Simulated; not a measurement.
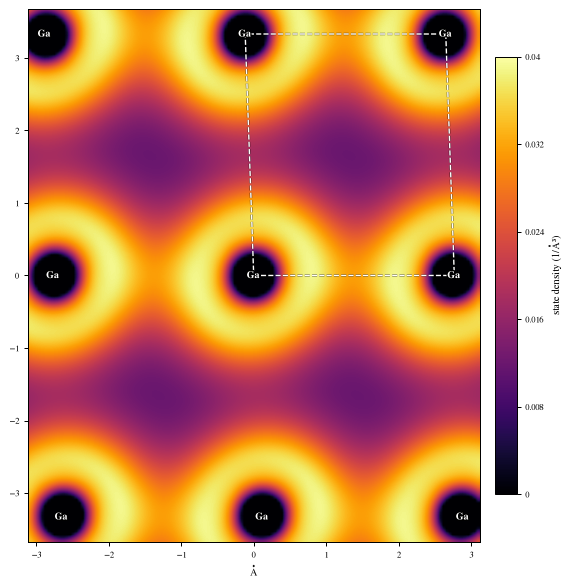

Figure 1: Ga. Density of the Kohn–Sham states from −0.25 to +0.25 eV about the Fermi level (the states at the Fermi level), scaled to one electron a cell: a map on the (010) plane of the conventional cell.

Space group C2/c.

Method: DFT PBE, scalar-relativistic, plane waves, PAW.

The plotted fields are those of the smooth pseudo-waves, so they aren't physical inside the PAW spheres.

Which atoms and orbitals make up these states?

Projected on a minimal set of atomic orbitals (Löwdin), they are Ga 4p (75 %) and Ga 4s (25 %).

Run time: 19 s on 1 thread of Arm Neoverse V1 (shared host), peak memory 0.53 GiB.
